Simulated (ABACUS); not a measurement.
# Run report: Na, geometry relaxation (part 1 of 2)

- system: Na (Im-3m, 1 atom in the cell)
- method: Kohn-Sham DFT of a periodic cell, BP86, PseudoDojo NC SR 0.4.1 PBE standard, no spin polarisation (ABACUS 3.10.1)

The structure derives from an entry of the Crystallography Open Database.

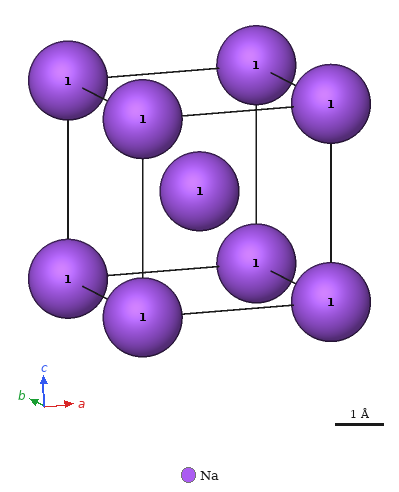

Figure 1. The structure as given in the input (spheres-only view of the cell 2 times as large as that of the calculation, set on its symmetry axes, seen slightly off an axis; atoms are numbered from 1 in the order of the input).

**Summary**

```csv
quantity,value
outcome,converged
space group (tolerance 0.01 Å),Im-3m (229)
electrons treated,9
free energy,−1244.8954 eV
Fermi energy,1.598 eV
gap on the k-point mesh,none (metallic)
pressure,−0.01 GPa
final volume,37.38 Å³
largest force (length of the vector) at the end,under 0.001 eV/Å
final cell,"a = 3.648 Å, b = 3.648 Å, c = 3.648 Å, α = 109.47°, β = 109.47°, γ = 109.47°"
hardware,"4 threads of Intel Xeon @ 2.50GHz (Skylake/Cascade Lake), 16 GiB of memory available, shared host"
```

**Input file**
```python
"""Relaxation by an ASE optimiser with ABACUS as a small file-based calculator."""
import re
import subprocess
import numpy as np
from ase.calculators.calculator import Calculator, all_changes
from ase.filters import FrechetCellFilter
from ase.io import read
from ase.optimize import BFGSLineSearch
from ase.stress import full_3x3_to_voigt_6_stress
from ase.units import Bohr, GPa

atoms = read("Na.cif")
atoms = atoms[(-atoms.numbers).argsort(kind="stable")]  # ABACUS lists atoms element by element
pseudo = {'Na': 'Na.upf'}
orbital = {}
magmoms = None
kmesh = [7, 7, 7]
params = {
    'suffix': 'Na',
    'calculation': 'scf',
    'basis_type': 'pw',
    'pseudo_dir': './',
    'symmetry': 1,
    'dft_functional': 'GGA_X_B88+GGA_C_P86',
    'ecutwfc': 89,
    'pseudo_rcut': 10,
    'nspin': 1,
    'nbands': 9,
    'ks_solver': 'dav',
    'smearing_method': 'fd',
    'smearing_sigma': 0.00367493,
    'scf_thr': 1e-08,
    'scf_nmax': 100,
    'mixing_type': 'broyden',
    'mixing_beta': 0.7,
    'cal_force': 1,
    'cal_stress': 1,
    'kpar': 4,
}


def write_input(atoms):
    symbols = atoms.get_chemical_symbols()
    elements = list(dict.fromkeys(symbols))
    lines = ["ATOMIC_SPECIES"] + [f"{e} {atoms.get_masses()[symbols.index(e)]:.4f} {pseudo[e]}" for e in elements]
    if orbital:
        lines += ["", "NUMERICAL_ORBITAL"] + [orbital[e] for e in elements]
    lines += ["", "LATTICE_CONSTANT", f"{1 / Bohr:.10f}", "", "LATTICE_VECTORS"]
    lines += [" ".join(f"{x:.10f}" for x in v) for v in atoms.cell]
    lines += ["", "ATOMIC_POSITIONS", "Direct"]
    for e in elements:
        lines += ["", e, "0.0", str(symbols.count(e))]
        for i, p in enumerate(atoms.get_scaled_positions(wrap=False)):
            if symbols[i] == e:
                mag = "" if magmoms is None else " mag " + " ".join(str(x) for x in (magmoms[i] if isinstance(magmoms[i], list) else [magmoms[i]]))
                lines.append(" ".join(f"{x:.10f}" for x in p) + " 1 1 1" + mag)
    open("STRU", "w").write("\n".join(lines) + "\n")
    open("KPT", "w").write("K_POINTS\n0\nGamma\n%d %d %d 0 0 0\n" % tuple(kmesh))
    open("INPUT", "w").write("INPUT_PARAMETERS\n" + "".join(f"{k:<20s}{v}\n" for k, v in params.items()))


class Abacus(Calculator):
    implemented_properties = ["energy", "free_energy", "forces", "stress"]

    def calculate(self, atoms=None, properties=("energy",), system_changes=all_changes):
        super().calculate(atoms, properties, system_changes)
        write_input(self.atoms)
        subprocess.run(['mpirun', '-np', '4', 'abacus'], check=True)
        log = open("OUT.Na/running_scf.log").read()
        if "charge density convergence is achieved" not in log:
            raise RuntimeError("SCF not converged")
        rows = lambda title, n: np.array([l.split()[-3:] for l in log.split(title)[-1].split("\n")[2:2 + n]], float)
        energy = float(re.findall(r"FINAL_ETOT_IS (\S+)", log)[-1])
        stress = -rows("TOTAL-STRESS", 3) / 10 * GPa  # ABACUS prints kbar, compression positive
        self.results = dict(energy=energy, free_energy=energy, forces=rows("TOTAL-FORCE", len(self.atoms)), stress=full_3x3_to_voigt_6_stress(stress))


atoms.calc = Abacus()
opt = BFGSLineSearch(FrechetCellFilter(atoms), logfile="opt.log", trajectory="relax.traj")
print("optimiser converged:", opt.run(fmax=0.02, steps=60))
```

**File Na.cif**
```
data_Na
_cell_length_a 3.70832078
_cell_length_b 3.70832078
_cell_length_c 3.70832078
_cell_angle_alpha 109.47122063
_cell_angle_beta 109.47122063
_cell_angle_gamma 109.47122063
_space_group_name_H-M_alt 'P1'
_space_group_name_Hall 'P 1'
_space_group_IT_number 1
loop_
_space_group_symop_operation_xyz
'x,y,z'
loop_
_atom_site_label
_atom_site_type_symbol
_atom_site_symmetry_multiplicity
_atom_site_Wyckoff_symbol
_atom_site_fract_x
_atom_site_fract_y
_atom_site_fract_z
_atom_site_occupancy
Na1 Na 1 a 0.0000000000 0.0000000000 0.0000000000 1
```

**File INPUT**
```
INPUT_PARAMETERS
suffix              Na
calculation         scf
basis_type          pw
pseudo_dir          ./
symmetry            1
dft_functional      GGA_X_B88+GGA_C_P86
ecutwfc             89
pseudo_rcut         10
nspin               1
nbands              9
ks_solver           dav
smearing_method     fd
smearing_sigma      0.00367493
scf_thr             1e-08
scf_nmax            100
mixing_type         broyden
mixing_beta         0.7
cal_force           1
cal_stress          1
kpar                4
```

**File STRU**
```
ATOMIC_SPECIES
Na 22.9898 Na.upf

LATTICE_CONSTANT
1.8897261258

LATTICE_VECTORS
3.6481795350 0.0000000000 0.0000000000
-1.2160598447 3.4395366510 0.0000000000
-1.2160598447 -1.7197683249 2.9787261173

ATOMIC_POSITIONS
Direct

Na
0.0
1
0.0000000000 0.0000000000 0.0000000000 1 1 1
```

**File KPT**
```
K_POINTS
0
Gamma
7 7 7 0 0 0
```

Run as:
```bash
OMP_NUM_THREADS=1 python run_abacus.py > log
```

**Output**
```
ABACUS v3.10.1

               Atomic-orbital Based Ab-initio Computation at UStc

 ------------------------------------------------------------------------------------

 READING GENERAL INFORMATION
                           global_out_dir = OUT.Na/
                           global_in_card = INPUT
                               pseudo_dir = ./
                              orbital_dir =
                                    DSIZE = 4
                                    GSIZE = 1

 READING UNITCELL INFORMATION
                                    ntype = 1
                  lattice constant (Bohr) = 1.88973
              lattice constant (Angstrom) = 1

 READING ATOM TYPE 1
                               atom label = Na
                      L=0, number of zeta = 1
                      L=1, number of zeta = 1
                      L=2, number of zeta = 1
             number of atom for this type = 1

                        TOTAL ATOM NUMBER = 1
DIRECT COORDINATES
    atom                   x                   y                   z     mag                  vx                  vy                  vz
taud_Na1            0.0000000000        0.0000000000        0.0000000000  0.0000        0.0000000000        0.0000000000        0.0000000000

                          Volume (Bohr^3) = 252.234
                             Volume (A^3) = 37.3772

 Lattice vectors: (Cartesian coordinate: in unit of a_0)
             +3.64818                  +0                  +0
             -1.21606            +3.43954                  +0
             -1.21606            -1.71977            +2.97873
 Reciprocal vectors: (Cartesian coordinate: in unit of 2 pi/a_0)
            +0.274109          +0.0969123           +0.167857
                   -0           +0.290737           +0.167857
                   +0                  -0           +0.335714
 The esolver type has been set to : ksdft_pw

                PAO radial cut off (Bohr) = 10

 Read in pseudopotential file is Na.upf
                     pseudopotential type = NC
          exchange-correlation functional = PBE
                 nonlocal core correction = 0
                        valence electrons = 9
                                     lmax = 1
                           number of zeta = 3
                     number of projectors = 4
                           L of projector = 0
                           L of projector = 0
                           L of projector = 1
                           L of projector = 1
 XC functional updated to : GGA_X_B88+GGA_C_P86
          exchange-correlation functional = GGA_X_B88+GGA_C_P86
     initial pseudo atomic orbital number = 5

 SETUP THE ELECTRONS NUMBER
            electron number of element Na = 9
      total electron number of element Na = 9
            AUTOSET number of electrons:  = 9
                           occupied bands = 5
                                   NBANDS = 9
                                   NLOCAL = 9

%%%%%%%%%%%%%%%%%%%%%%%%%%%%%%%%%%%%%%%%%%%%%%%%%%%%%%%%%%%%%%%%%%%%%%%%%%%%%%%%%%%%%%%%%%%%%%%%%%%%%%%%%%
 Warning: the number of valence electrons in pseudopotential > 1 for Na: [Ne] 3s1
 Pseudopotentials with additional electrons can yield (more) accurate outcomes, but may be less efficient.
 If you're confident that your chosen pseudopotential is appropriate, you can safely ignore this warning.
%%%%%%%%%%%%%%%%%%%%%%%%%%%%%%%%%%%%%%%%%%%%%%%%%%%%%%%%%%%%%%%%%%%%%%%%%%%%%%%%%%%%%%%%%%%%%%%%%%%%%%%%%%

 SETUP THE PLANE WAVE BASIS
 energy cutoff for charge/potential (unit:Ry) = 356
            fft grid for charge/potential = [ 45, 45, 45 ]
                        fft grid division = [ 1, 1, 1 ]
        big fft grid for charge/potential = [ 45, 45, 45 ]
                                     nbxx = 91125
                                     nrxx = 91125

 SETUP PLANE WAVES FOR CHARGE/POTENTIAL
                    number of plane waves = 28675
                         number of sticks = 1267

 PARALLEL PW FOR CHARGE/POTENTIAL
     PROC   COLUMNS(POT)             PW
        1           1267          28675
 --------------- sum -------------------
        1           1267          28675
                            number of |g| = 359
                                  max |g| = 32.1206
                                  min |g| = 0

----------- Double Check Mixing Parameters Begin ------------
mixing_type: broyden
mixing_beta: 0.7
mixing_gg0: 1
mixing_gg0_min: 0.1
mixing_ndim: 8
----------- Double Check Mixing Parameters End ------------

 LATTICE VECTORS: (CARTESIAN COORDINATE: IN UNIT OF A0)
             +3.64818                  +0                  +0
             -1.21606            +3.43954                  +0
             -1.21606            -1.71977            +2.97873
                       right hand lattice = 1
                                   NORM_A = 3.64818
                                   NORM_B = 3.64818
                                   NORM_C = 3.64818
                           ALPHA (DEGREE) = 109.471
                           BETA  (DEGREE) = 109.471
                           GAMMA (DEGREE) = 109.471

 The lattice vectors have been changed (STRU_SIMPLE.cif)

(for optimal symmetric configuration:)
                             BRAVAIS TYPE = 2
                     BRAVAIS LATTICE NAME = 02. Cubic I (body-centered)
                                    ibrav = 2
                                    IBRAV = 2
                                  BRAVAIS = BODY CENTERED CUBIC
                       LATTICE CONSTANT A = 4.21255
Original cell was already a primitive cell.
                        ROTATION MATRICES = 48
              PURE POINT GROUP OPERATIONS = 48
                   SPACE GROUP OPERATIONS = 48
                              POINT GROUP = O_h
               POINT GROUP IN SPACE GROUP = O_h

 SETUP K-POINTS
                                    nspin = 1
                   Input type of k points = Monkhorst-Pack(Gamma)
                                   nkstot = 343
                       right hand lattice = 1
(for reciprocal lattice: )
                             BRAVAIS TYPE = 3
                     BRAVAIS LATTICE NAME = 03. Cubic F (face-centered)
                                    ibrav = 3
                       right hand lattice = 1
(for k-lattice: )
                             BRAVAIS TYPE = 3
                     BRAVAIS LATTICE NAME = 03. Cubic F (face-centered)
                                    ibrav = 3
                       right hand lattice = 1
                        ROTATION MATRICES = 48
                               nkstot_ibz = 20
K-POINTS REDUCTION ACCORDING TO SYMMETRY
     IBZ    DIRECT_X    DIRECT_Y    DIRECT_Z  WEIGHT  ibz2bz
       1  0.00000000  0.00000000  0.00000000  0.0029       0
       2 -0.14285714  0.14285714  0.00000000  0.0350       1
       3 -0.28571429  0.28571429  0.00000000  0.0350       2
       4 -0.42857143  0.42857143  0.00000000  0.0350       3
       5 -0.14285714 -0.14285714  0.28571429  0.0700       8
       6 -0.14285714 -0.28571429  0.42857143  0.1399       9
       7  0.42857143  0.42857143  0.14285714  0.0700      10
       8  0.42857143  0.28571429  0.28571429  0.0700      16
       9 -0.14285714 -0.14285714  0.42857143  0.0233      57
      10  0.42857143  0.28571429  0.14285714  0.0700      58
      11 -0.14285714  0.14285714  0.14285714  0.0175      62
      12  0.28571429  0.28571429  0.28571429  0.0233      65
      13  0.28571429  0.14285714 -0.28571429  0.0700      68
      14 -0.42857143  0.42857143  0.14285714  0.0700      74
      15 -0.42857143  0.28571429  0.28571429  0.0700      75
      16  0.42857143  0.28571429  0.42857143  0.0700      81
      17  0.28571429  0.28571429 -0.28571429  0.0175     117
      18 -0.42857143  0.42857143  0.28571429  0.0700     123
      19  0.42857143  0.42857143  0.42857143  0.0233     130
      20 -0.42857143  0.42857143  0.42857143  0.0175     172

                               nkstot now = 20
[... K-POINTS DIRECT COORDINATES: 20 rows ...]

           k-point number in this process = 5
       minimum distributed K point number = 5
[... stars of the k points ...]

[... K-POINTS CARTESIAN COORDINATES: 5 rows ...]

[... K-POINTS DIRECT COORDINATES: 5 rows ...]
```
